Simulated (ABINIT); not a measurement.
**Single-point calculation of SiC**

SiC (P6₃mc, 4 atoms in the cell), computed with Kohn-Sham DFT of a periodic cell, HSE06, SG15 NC PBE v1.2, no spin polarisation (ABINIT 10.8.3).

The structure derives from an entry of the Crystallography Open Database.

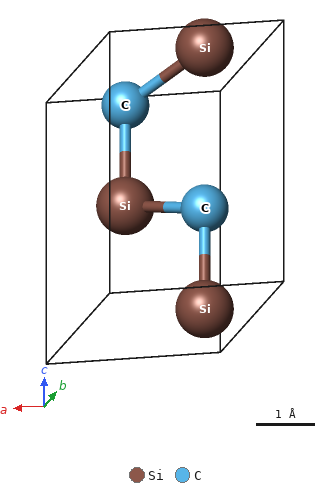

**Figure 1.** The input geometry (ball-and-stick view of the cell of the calculation, seen at an oblique angle). An atom can appear more than once, as a periodic image. Near neighbours in the periodic cell (some may lie outside the picture): Si has 4 C at 1.87 to 1.94 Å; C has 4 Si at 1.87 to 1.94 Å.

## Input file
```
# Pseudopotentials
pp_dirpath "./"
pseudos "Si_ONCV_PBE-1.2.upf, C_ONCV_PBE-1.2.upf"

# Structure
acell 3.076 3.076 5.048 Angstrom
rprim
     1.0000000000     0.0000000000     0.0000000000
    -0.5000000000     0.8660254038     0.0000000000
     0.0000000000     0.0000000000     1.0000000000
ntypat 2
znucl 14 6
natom 4
typat 1 1 2 2
xred
     0.6666666667     0.3333333333     0.5000000000
     0.3333333333     0.6666666667     0.0000000000
     0.6666666667     0.3333333333     0.8850000000
     0.3333333333     0.6666666667     0.3850000000

# Plane-wave basis
ecut 30.0

# k points
kptopt 1
ngkpt 4 4 2
nshiftk 1
shiftk 0.0 0.0 0.0

# Exchange and correlation
ixc -428
hyb_mixing_sr 0.25

# Bands and occupations
nband 12
occopt 3
tsmear 0.05 eV

# SCF cycle
nstep 60
toldfe 1.0e-7

# Output
iomode 3
prtwf 0
prteig 0
prtebands 0
prtden 1
prtvha 1
prtvclmb 1
prtpot 1
prtelf 1
```

Launched with:
```bash
mpirun --bind-to none -np 4 abinit run.abi > log 2>&1
```

## The program's output
```
.Version 10.8.3 of ABINIT
 Symmetries : space group P6_3 m c (#186); Bravais hP (primitive hexag.)
================================================================================
 Values of the parameters that define the memory need of the present run
     intxc =       0    ionmov =       0      iscf =       7    lmnmax =       4
     lnmax =       4     mgfft =      48  mpssoang =       2    mqgrid =    3001
     natom =       4  nloc_mem =       1    nspden =       1   nspinor =       1
    nsppol =       1      nsym =      12    n1xccc =       0    ntypat =       2
    occopt =       3   xclevel =       2
       mpw =        2204          nfft =       43200          nkpt =           8
================================================================================
================================================================================

--------------------------------------------------------------------------------
------------- Echo of variables that govern the present computation ------------
--------------------------------------------------------------------------------
 -outvars: echo values of preprocessed input variables --------
            acell      5.8127975633E+00  5.8127975633E+00  9.5393374836E+00 Bohr
              amu      2.80855000E+01  1.20110000E+01
             ecut      3.00000000E+01 Hartree
   hyb_mixing_sr       2.5000000000E-01
              ixc        -428
         kptrlatt        4    0    0      0    4    0      0    0    2
          kptrlen      1.90786750E+01
            natom           4
            nband          12
          nbandhf          12
            ngfft          30      30      48
             nkpt           8
           nkpthf          32
            nstep          60
             nsym          12
           ntypat           2
           occopt           3
        prtebands           0
           prteig           0
           prtelf           1
           prtpot           1
         prtvclmb           1
           prtvha           1
            prtwf           0
            rprim      1.0000000000E+00  0.0000000000E+00  0.0000000000E+00
                      -5.0000000000E-01  8.6602540380E-01  0.0000000000E+00
                       0.0000000000E+00  0.0000000000E+00  1.0000000000E+00
          spgroup         186
           toldfe      1.00000000E-07 Hartree
           tsmear      1.83746611E-03 Hartree
            typat      1  1  2  2
          usefock           1
           xangst      1.5380000000E+00  8.8796471403E-01  2.5240000000E+00
                      -1.8850275337E-16  1.7759294281E+00  0.0000000000E+00
                       1.5380000000E+00  8.8796471403E-01  4.4674800000E+00
                      -1.8850275337E-16  1.7759294281E+00  1.9434800000E+00
            xcart      2.9063987816E+00  1.6780101190E+00  4.7696687418E+00
                      -3.5621857784E-16  3.3560202380E+00  0.0000000000E+00
                       2.9063987816E+00  1.6780101190E+00  8.4423136730E+00
                      -3.5621857784E-16  3.3560202380E+00  3.6726449312E+00
             xred      6.6666666667E-01  3.3333333333E-01  5.0000000000E-01
                       3.3333333333E-01  6.6666666667E-01  0.0000000000E+00
                       6.6666666667E-01  3.3333333333E-01  8.8500000000E-01
                       3.3333333333E-01  6.6666666667E-01  3.8500000000E-01
            znucl       14.00000    6.00000

================================================================================

 chkinp: Checking input parameters for consistency.

================================================================================
== DATASET  1 ==================================================================

--- !DatasetInfo
iteration_state: {dtset: 1, }
dimensions: {natom: 4, nkpt: 8, mband: 12, nsppol: 1, nspinor: 1, nspden: 1, mpw: 2204, }
cutoff_energies: {ecut:  30.0, pawecutdg:  -1.0, }
electrons: {nelect:   1.60000000E+01, charge:   0.00000000E+00, occopt:   3.00000000E+00, tsmear:   1.83746611E-03, }
meta: {optdriver: 0, ionmov: 0, optcell: 0, iscf: 7, paral_kgb: 0, }
...

 Real(R)+Recip(G) space primitive vectors, cartesian coordinates (Bohr,Bohr^-1):
 R(1)=  5.8127976  0.0000000  0.0000000  G(1)=  0.1720342  0.0993240  0.0000000
 R(2)= -2.9063988  5.0340304  0.0000000  G(2)=  0.0000000  0.1986480  0.0000000
 R(3)=  0.0000000  0.0000000  9.5393375  G(3)=  0.0000000  0.0000000  0.1048291
 Unit cell volume ucvol=  2.7913818E+02 bohr^3
 Angles (23,13,12)=  9.00000000E+01  9.00000000E+01  1.20000000E+02 degrees

 getcut: wavevector=  0.0000  0.0000  0.0000  ngfft=  30  30  48
         ecut(hartree)=     30.000   => boxcut(ratio)=   2.04079

--- Pseudopotential description ------------------------------------------------
- pspini: atom type   1  psp file is ./Si_ONCV_PBE-1.2.upf
12 -101130 1 -1 602                           pspcod,pspxc,lmax,lloc,mmax
     nproj     2     2

- pspini: atom type   2  psp file is ./C_ONCV_PBE-1.2.upf
12 -101130 1 -1 602                           pspcod,pspxc,lmax,lloc,mmax
     nproj     2     2

  -6.99558750E+01                                ecore*ucvol(ha*bohr**3)
--------------------------------------------------------------------------------

================================================================================

--- !BeginCycle
iteration_state: {dtset: 1, }
solver: {iscf: 7, nstep: 60, nline: 4, wfoptalg: 0, }
tolerances: {toldfe: 1.00E-07, }
...

     iter   Etot(hartree)      deltaE(h)  residm     vres2
 ETOT  1  -17.977064230331    -1.798E+01 2.721E-02 2.641E+02
 ETOT  2  -19.302634763386    -1.326E+00 2.335E-03 5.173E+00
 ETOT  3  -19.309669311640    -7.035E-03 2.194E-03 6.074E-01
 ETOT  4  -19.309771869814    -1.026E-04 1.247E-03 2.680E-01
 ETOT  5  -19.309882520004    -1.107E-04 2.488E-04 2.019E-03
 ETOT  6  -19.309888826376    -6.306E-06 9.001E-05 1.967E-03
 ETOT  7  -19.309889483300    -6.569E-07 4.437E-05 8.453E-05
 ETOT  8  -19.309889559817    -7.652E-08 2.858E-05 1.916E-05
 ETOT  9  -19.309889562356    -2.539E-09 2.287E-05 8.258E-06

 At SCF step    9, etot is converged :
  for the second time, diff in etot=  2.539E-09 < toldfe=  1.000E-07

 Compute ELF
--------------------------------------------------------------------------------

 Compute kinetic energy density

 Compute gradient of the electron density
 Electron Localization Function (ELF) [min:0;max:1]
)     Maximum=    9.3979E-01  at reduced coord.    0.5000    0.5000    0.9375
)     Minimum=    5.9779E-07  at reduced coord.    0.3333    0.6667    0.0000
   Integrated=    1.1822E+02

--------------------------------------------------------------------------------
 End of ELF section

 Cartesian components of stress tensor (hartree/bohr^3)
  sigma(1 1)= -2.83926337E-05  sigma(3 2)=  0.00000000E+00
  sigma(2 2)= -2.83926337E-05  sigma(3 1)=  0.00000000E+00
  sigma(3 3)=  1.71176216E-04  sigma(2 1)=  0.00000000E+00

--- !ResultsGS
iteration_state: {dtset: 1, }
comment   : Summary of ground state results
lattice_vectors:
- [  5.8127976,   0.0000000,   0.0000000, ]
- [ -2.9063988,   5.0340304,   0.0000000, ]
- [  0.0000000,   0.0000000,   9.5393375, ]
lattice_lengths: [   5.81280,    5.81280,    9.53934, ]
lattice_angles: [ 90.000,  90.000, 120.000, ] # degrees, (23, 13, 12)
lattice_volume:   2.7913818E+02
convergence: {deltae: -2.539E-09, res2:  8.258E-06, residm:  2.287E-05, diffor: null, }
etotal    :  -1.93098896E+01
entropy   :   0.00000000E+00
fermie    :   4.09760081E-01
cartesian_stress_tensor: # hartree/bohr^3
- [ -2.83926337E-05,   0.00000000E+00,   0.00000000E+00, ]
- [  0.00000000E+00,  -2.83926337E-05,   0.00000000E+00, ]
- [  0.00000000E+00,   0.00000000E+00,   1.71176216E-04, ]
pressure_GPa:  -1.1218E+00
xred      :
- [  6.6667E-01,   3.3333E-01,   5.0000E-01, Si]
- [  3.3333E-01,   6.6667E-01,   0.0000E+00, Si]
- [  6.6667E-01,   3.3333E-01,   8.8500E-01,  C]
- [  3.3333E-01,   6.6667E-01,   3.8500E-01,  C]
cartesian_forces: # hartree/bohr
- [  1.44758461E-29,  -2.17298475E-29,   1.37443007E-02, ]
- [ -2.02661846E-29,  -1.67152673E-30,   1.37443007E-02, ]
- [  2.89516923E-30,   1.17006871E-29,  -1.37443007E-02, ]
- [  2.89516923E-30,   1.17006871E-29,  -1.37443007E-02, ]
force_length_stats: {min:   1.37443007E-02, max:   1.37443007E-02, mean:   1.37443007E-02, }
...

 Integrated electronic density in atomic spheres:
 ------------------------------------------------
 Atom  Sphere_radius  Integrated_density
    1        2.00000          1.94521052
    2        2.00000          1.94521052
    3        2.00000          4.27104342
    4        2.00000          4.27104342
================================================================================

 ----iterations are completed or convergence reached----

 Mean square residual over all n,k,spin=   26.528E-08; max=  22.870E-06
 reduced coordinates (array xred) for    4 atoms
       0.666666666667      0.333333333333      0.500000000000
       0.333333333333      0.666666666667      0.000000000000
       0.666666666667      0.333333333333      0.885000000000
       0.333333333333      0.666666666667      0.385000000000
 rms dE/dt=  7.5697E-02; max dE/dt=  1.3092E-01; dE/dt below (all hartree)
    1      -0.000000000000      0.000000000000     -0.131306341541
    2       0.000000000000      0.000000000000     -0.131306341541
    3       0.000000000000      0.000000000000      0.130916703286
    4       0.000000000000      0.000000000000      0.130916703286

 cartesian coordinates (angstrom) at end:
    1      1.53800000000000     0.88796471402960     2.52400000000000
    2     -0.00000000000000     1.77592942805920     0.00000000000000
    3      1.53800000000000     0.88796471402960     4.46748000000000
    4     -0.00000000000000     1.77592942805920     1.94348000000000

 cartesian forces (hartree/bohr) at end:
    1      0.00000000000000    -0.00000000000000     0.01374430065393
    2     -0.00000000000000    -0.00000000000000     0.01374430065393
    3      0.00000000000000     0.00000000000000    -0.01374430065393
    4      0.00000000000000     0.00000000000000    -0.01374430065393
 frms,max,avg= 7.9352757E-03 1.3744301E-02   0.000E+00  0.000E+00  2.042E-05 h/b

 cartesian forces (eV/Angstrom) at end:
    1      0.00000000000000    -0.00000000000000     0.70676035612059
    2     -0.00000000000000    -0.00000000000000     0.70676035612059
    3      0.00000000000000     0.00000000000000    -0.70676035612059
    4      0.00000000000000     0.00000000000000    -0.70676035612059
 frms,max,avg= 4.0804828E-01 7.0676036E-01   0.000E+00  0.000E+00  1.050E-03 e/A
 length scales=  5.812797563292  5.812797563292  9.539337483582 bohr
              =  3.076000000000  3.076000000000  5.048000000000 angstroms
 Fermi (or HOMO) energy (hartree) =   0.40976   Average Vxc (hartree)=  -0.32798
 Eigenvalues (hartree) for nkpt=   8  k points:
 kpt#   1, nband= 12, wtk=  0.03125, kpt=  0.0000  0.0000  0.0000 (reduced coord)
  -0.28063   -0.14266    0.00668    0.29099    0.29099    0.34282    0.34282    0.35542
   0.56873    0.62376    0.63895    0.63895
      occupation numbers for kpt#   1
   2.00000    2.00000    2.00000    2.00000    2.00000    2.00000    2.00000    2.00000
   0.00000    0.00000    0.00000    0.00000
 prteigrs : prtvol=0 or 1, do not print more k-points.

--- !EnergyTerms
iteration_state     : {dtset: 1, }
comment             : Components of total free energy in Hartree
kinetic             :  1.17733018902436E+01
hartree             :  2.40797005501919E+00
xc                  : -4.97741237283254E+00
Ewald energy        : -2.08945945881519E+01
psp_core            : -2.50613782057466E-01
local_psp           : -8.24524144133766E+00
non_local_psp+x     :  8.76700676760865E-01
internal            : -1.93098895623560E+01
'-kT*entropy'       :  1.08229642596356E-15
total_energy        : -1.93098895623560E+01
...

--- !EnergyTermsDC
iteration_state     : {dtset: 1, }
comment             : '"Double-counting" decomposition of free energy'
band_energy         :  1.68811680976872E+00
Ewald energy        : -2.08945945881519E+01
psp_core            : -2.50613782057466E-01
xc_dc               :  1.47417362706009E-01
internal            : -1.93096741977347E+01
'-kT*entropy'       :  1.08229642596356E-15
total_energy_dc     : -1.93096741977347E+01
...

 Cartesian components of stress tensor (hartree/bohr^3)
  sigma(1 1)= -2.83926337E-05  sigma(3 2)=  0.00000000E+00
  sigma(2 2)= -2.83926337E-05  sigma(3 1)=  0.00000000E+00
  sigma(3 3)=  1.71176216E-04  sigma(2 1)=  0.00000000E+00

-Cartesian components of stress tensor (GPa)         [Pressure= -1.1218E+00 GPa]
- sigma(1 1)= -8.35340123E-01  sigma(3 2)=  0.00000000E+00
- sigma(2 2)= -8.35340122E-01  sigma(3 1)=  0.00000000E+00
- sigma(3 3)=  5.03617814E+00  sigma(2 1)=  0.00000000E+00

== END DATASET(S) ==============================================================
================================================================================

 -outvars: echo values of variables after computation  --------
            acell      5.8127975633E+00  5.8127975633E+00  9.5393374836E+00 Bohr
           etotal     -1.9309889562E+01
            fcart      1.4475846149E-29 -2.1729847544E-29  1.3744300654E-02
                      -2.0266184609E-29 -1.6715267342E-30  1.3744300654E-02
                       2.8951692299E-30  1.1700687139E-29 -1.3744300654E-02
                       2.8951692299E-30  1.1700687139E-29 -1.3744300654E-02
            rprim      1.0000000000E+00  0.0000000000E+00  0.0000000000E+00
                      -5.0000000000E-01  8.6602540380E-01  0.0000000000E+00
                       0.0000000000E+00  0.0000000000E+00  1.0000000000E+00
           strten     -2.8392633695E-05 -2.8392633662E-05  1.7117621577E-04
                       0.0000000000E+00  0.0000000000E+00  0.0000000000E+00
           xangst      1.5380000000E+00  8.8796471403E-01  2.5240000000E+00
                      -1.8850275337E-16  1.7759294281E+00  0.0000000000E+00
                       1.5380000000E+00  8.8796471403E-01  4.4674800000E+00
                      -1.8850275337E-16  1.7759294281E+00  1.9434800000E+00
             xred      6.6666666667E-01  3.3333333333E-01  5.0000000000E-01
                       3.3333333333E-01  6.6666666667E-01  0.0000000000E+00
                       6.6666666667E-01  3.3333333333E-01  8.8500000000E-01
                       3.3333333333E-01  6.6666666667E-01  3.8500000000E-01
 Calculation completed.
```

## Summary

| quantity | value |
| --- | --- |
| outcome | converged |
| space group (tolerance 0.01 Å) | P6₃mc (186) |
| electrons treated | 16 |
| free energy | −525.4489 eV |
| Fermi energy | 11.150 eV |
| gap on the k-point mesh | 3.59 eV |
| pressure | −1.12 GPa |
| largest force (length of the vector) | 0.707 eV/Å |
| hardware | 4 threads of Intel Xeon @ 2.50GHz (Skylake/Cascade Lake), 12 GiB of memory available, shared host |
| wall time | 6.4 min (CPU time 25 min) |
| peak memory | 0.36 GiB |

## Remarks

The settings depart from the standard set-up of this series, which can bear on the numbers. Points of doubt noted for this run: coarse exchange mesh; cutoff too low for stress; libxc hse convention. The mesh needn't hold the band edges, so the true gap of this method can differ.
